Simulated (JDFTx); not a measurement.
# HfN: single-point calculation at one volume of an equation of state

HfN (Fm-3m, 2 atoms in the cell), computed with Kohn-Sham DFT of a periodic cell, PBEsol, PseudoDojo-SR-PBEsol-0.4.1-standard, no spin polarisation (JDFTx 1.7.0 (patched build)).

The structure derives from an entry of the Crystallography Open Database. It belongs to a series of runs on one base structure; here: volume scaled by 1.06.

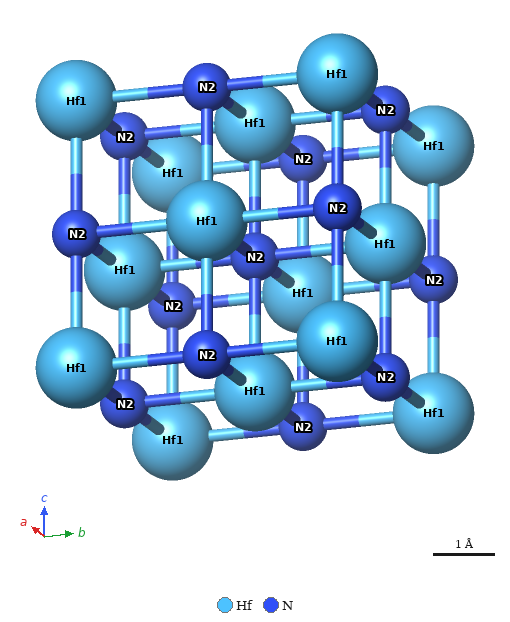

**Figure 1.** The structure as given in the input (ball-and-stick view of the cell 4 times as large as that of the calculation, set on its symmetry axes, seen at an oblique angle; atoms are numbered from 1 in the order of the input). An atom can appear more than once, as a periodic image. Near neighbours in the periodic cell (some may lie outside the picture): Hf has 6 N at 2.30 Å; N has 6 Hf at 2.30 Å.

Input:
```
lattice Face-Centered Cubic 8.6936719118
coords-type Lattice
ion Hf     0.0000000000     0.0000000000     0.0000000000 1
ion N      0.5000000000     0.5000000000     0.5000000000 1

ion-species pseudo/Hf.upf
ion-species pseudo/N.upf
elec-cutoff 42 336
elec-ex-corr gga-PBEsol
kpoint-folding 10 10 10
elec-smearing Fermi 0.0018374661
elec-n-bands 14
electronic-SCF nIterations 100 energyDiffThreshold 1e-09
electronic-minimize nIterations 30 energyDiffThreshold 1e-7
forces-output-coords Cartesian

dump-name run.$VAR
dump End Ecomponents EigStats BandEigs Kpoints Forces Stress ElecDensity Dtot KEdensity
```

Machine: 1 thread of AMD EPYC (Zen 3), 32 GiB of memory available, shared host.

Launch command:
```bash
jdftx -c 1 -i HfN.in -o HfN.out
```

The program's output:
```
*************** JDFTx 1.7.0 (patched build) ***************

Input parsed successfully to the following command list (including defaults):
[... the input with its defaults ...]

---------- Setting up symmetries ----------

Found 48 point-group symmetries of the bravais lattice
Found 48 space-group symmetries with basis
Applied RMS atom displacement 0 bohrs to make symmetries exact.

---------- Initializing the Grid ----------
R =
[            0      4.34684      4.34684  ]
[      4.34684            0      4.34684  ]
[      4.34684      4.34684            0  ]
unit cell volume = 164.267
G =
[  -0.722731   0.722731   0.722731  ]
[   0.722731  -0.722731   0.722731  ]
[   0.722731   0.722731  -0.722731  ]
Minimum fftbox size, Smin = [  52  52  52  ]
Chosen fftbox size, S = [  54  54  54  ]

---------- Initializing tighter grid for wavefunction operations ----------
R =
[            0      4.34684      4.34684  ]
[      4.34684            0      4.34684  ]
[      4.34684      4.34684            0  ]
unit cell volume = 164.267
G =
[  -0.722731   0.722731   0.722731  ]
[   0.722731  -0.722731   0.722731  ]
[   0.722731   0.722731  -0.722731  ]
Minimum fftbox size, Smin = [  36  36  36  ]
Chosen fftbox size, S = [  36  36  36  ]

---------- Exchange Correlation functional ----------
Initalized PBEsol GGA exchange.
Initalized PBEsol GGA correlation.

---------- Setting up pseudopotentials ----------
Width of ionic core gaussian charges (only for fluid interactions / plotting) set to 0

Reading pseudopotential file 'pseudo/Hf.upf':
  'Hf' pseudopotential, 'PBESOL' functional
  Generated using ONCVPSP code by D. R. Hamann
  12 valence electrons, 4 orbitals, 8 projectors, 1001 radial grid points, with lMax = 3
    5S    l: 0   occupation:  2.0   eigenvalue: -2.463722
    5P    l: 1   occupation:  6.0   eigenvalue: -1.307898
    5D    l: 2   occupation:  2.0   eigenvalue: -0.099752
    6S    l: 0   occupation:  2.0   eigenvalue: -0.188562
  Core radius for overlap checks: 2.38 bohrs.

Reading pseudopotential file 'pseudo/N.upf':
  'N' pseudopotential, 'PBESOL' functional
  Generated using ONCVPSP code by D. R. Hamann
  5 valence electrons, 2 orbitals, 4 projectors, 1001 radial grid points, with lMax = 1
    2S    l: 0   occupation:  2.0   eigenvalue: -0.678237
    2P    l: 1   occupation:  3.0   eigenvalue: -0.258576
  Core radius for overlap checks: 1.31 bohrs.

Initialized 2 species with 2 total atoms.

Folded 1 k-points by 10x10x10 to 1000 k-points.

---------- Setting up k-points, bands, fillings ----------
Reduced to 47 k-points under symmetry.
Computing the number of bands and number of electrons
Calculating initial fillings.
nElectrons:  17.000000   nBands: 14   nStates: 47

----- Setting up reduced wavefunction bases (one per k-point) -----
average nbasis = 2135.307 , ideal nbasis = 2135.589

---------- Setting up ewald sum ----------
Optimum gaussian width for ewald sums = 1.974258 bohr.
Real space sum over 1331 unit cells with max indices [  5  5  5  ]
Reciprocal space sum over 2197 terms with max indices [  6  6  6  ]

---------- Allocating electronic variables ----------
Initializing wave functions:  linear combination of atomic orbitals
Hf pseudo-atom occupations:   s ( 2 2 )  p ( 6 )  d ( 2 )
N pseudo-atom occupations:   s ( 2 )  p ( 3 )
	FillingsUpdate:  mu: +0.691559599  nElectrons: 17.000000
LCAOMinimize: Iter:   0  F: -60.0084127586438782  |grad|_K:  9.200e-03  alpha:  1.000e+00
	FillingsUpdate:  mu: +0.669803054  nElectrons: 17.000000
LCAOMinimize: Iter:   1  F: -60.1545603013194281  |grad|_K:  3.496e-03  alpha:  2.171e-01  linmin: -3.935e-01  cgtest:  8.799e-01
LCAOMinimize: Encountered beta<0, resetting CG.
[... 13 lines of inner loops ...]
LCAOMinimize: Iter:   6  F: -60.1740666644844069  |grad|_K:  6.852e-07  alpha:  6.318e-01  linmin:  9.357e-06  cgtest:  1.069e-04
	FillingsUpdate:  mu: +0.667126882  nElectrons: 17.000000
LCAOMinimize: Iter:   7  F: -60.1740666655951983  |grad|_K:  3.756e-08  alpha:  4.473e-01  linmin:  1.240e-03  cgtest: -4.670e-03
LCAOMinimize: Converged (|Delta F|<1.000000e-06 for 2 iters).

-------- Electronic minimization -----------
Will mix electronic density at each iteration.
	FillingsUpdate:  mu: +0.667126882  nElectrons: 17.000000
	FillingsUpdate:  mu: +0.652485559  nElectrons: 17.000000
SCF: Cycle:  0   F: -60.217102864215171   dF: -4.304e-02   |Residual|: 7.856e-02   |deigs|: 1.612e-02
	FillingsUpdate:  mu: +0.648644979  nElectrons: 17.000000
SCF: Cycle:  1   F: -60.221166233105528   dF: -4.063e-03   |Residual|: 2.250e-02   |deigs|: 8.330e-03
	FillingsUpdate:  mu: +0.647507205  nElectrons: 17.000000
SCF: Cycle:  2   F: -60.221659196915553   dF: -4.930e-04   |Residual|: 1.339e-02   |deigs|: 4.083e-03
	FillingsUpdate:  mu: +0.646193822  nElectrons: 17.000000
SCF: Cycle:  3   F: -60.221706171203358   dF: -4.697e-05   |Residual|: 2.160e-03   |deigs|: 2.697e-03
	FillingsUpdate:  mu: +0.646448859  nElectrons: 17.000000
SCF: Cycle:  4   F: -60.221707135930039   dF: -9.647e-07   |Residual|: 1.027e-03   |deigs|: 6.007e-04
	FillingsUpdate:  mu: +0.646337841  nElectrons: 17.000000
SCF: Cycle:  5   F: -60.221707563353000   dF: -4.274e-07   |Residual|: 1.651e-04   |deigs|: 2.304e-04
	FillingsUpdate:  mu: +0.646339812  nElectrons: 17.000000
SCF: Cycle:  6   F: -60.221707579767020   dF: -1.641e-08   |Residual|: 1.173e-04   |deigs|: 1.819e-05
	FillingsUpdate:  mu: +0.646352059  nElectrons: 17.000000
SCF: Cycle:  7   F: -60.221707585825996   dF: -6.059e-09   |Residual|: 9.247e-06   |deigs|: 2.728e-05
	FillingsUpdate:  mu: +0.646352461  nElectrons: 17.000000
SCF: Cycle:  8   F: -60.221707586300141   dF: -4.741e-10   |Residual|: 7.935e-06   |deigs|: 1.195e-05
	FillingsUpdate:  mu: +0.646352126  nElectrons: 17.000000
SCF: Cycle:  9   F: -60.221707586444147   dF: -1.440e-10   |Residual|: 4.925e-06   |deigs|: 1.096e-05
SCF: Converged (|Delta E|<1.000000e-09 for 2 iters).

Setting wave functions to eigenvectors of Hamiltonian

# Stress tensor in Cartesian coordinates [Eh/a0^3]:
[  0.000573613            0            0  ]
[            0  0.000573613            0  ]
[            0            0  0.000573613  ]

# Ionic positions in lattice coordinates:
ion Hf   0.000000000000000   0.000000000000000   0.000000000000000 1
ion N   0.500000000000000   0.500000000000000   0.500000000000000 1

# Forces in Cartesian coordinates:
force Hf   0.000000000000000  -0.000000000000000   0.000000000000000 1
force N  -0.000000000000000   0.000000000000000  -0.000000000000000 1

# Energy components:
   Eewald =      -52.0844153019925500
       EH =        7.0781555729387815
     Eloc =      -27.7404942247782458
      Enl =        1.6392356343238637
      Exc =      -17.2219895220435184
 Exc_core =        6.6327204629682335
       KE =       21.4753272669618838
-------------------------------------
     Etot =      -60.2214601116215391
       TS =        0.0002474748226097
-------------------------------------
        F =      -60.2217075864441469

IonicMinimize: Iter:   0  F: -60.221707586444147  |grad|_K:       -nan
IonicMinimize: None of the convergence criteria satisfied after 0 iterations.

#--- Lowdin population analysis ---
# oxidation-state Hf +0.733
# oxidation-state N -0.678

Dumping 'run.eigStats' ...
	eMin: -1.664638 at state 0 ( [ +0.000000 +0.000000 +0.000000 ] spin 0 )
	HOMO: +0.644582 at state 25 ( [ +0.000000 +0.300000 -0.400000 ] spin 0 )
	mu  : +0.646352
	LUMO: +0.647037 at state 14 ( [ +0.000000 +0.100000 -0.100000 ] spin 0 )
	eMax: +1.009167 at state 26 ( [ +0.000000 +0.300000 -0.300000 ] spin 0 )
	HOMO-LUMO gap: +0.002455
	Optical gap  : +0.046936 at state 6 ( [ +0.000000 +0.100000 +0.100000 ] spin 0 )
Done!
```

Summary:

- outcome: converged
- space group (tolerance 0.01 Å): Fm-3m (225)
- electrons treated: 17
- free energy: −1638.7161 eV
- Fermi energy: 17.588 eV
- gap on the k-point mesh: none (metallic)
- pressure: −16.88 GPa
- largest force (length of the vector): under 0.001 eV/Å
- wall time: 51 s
- peak memory: 0.13 GiB

Notes:

Spin–orbit coupling is left out, which matters for Hf. The cell holds an odd number of electrons but the run has no spin polarisation. The cell is under a tension of 16.9 GPa at this level, so it is not at its volume of zero pressure.
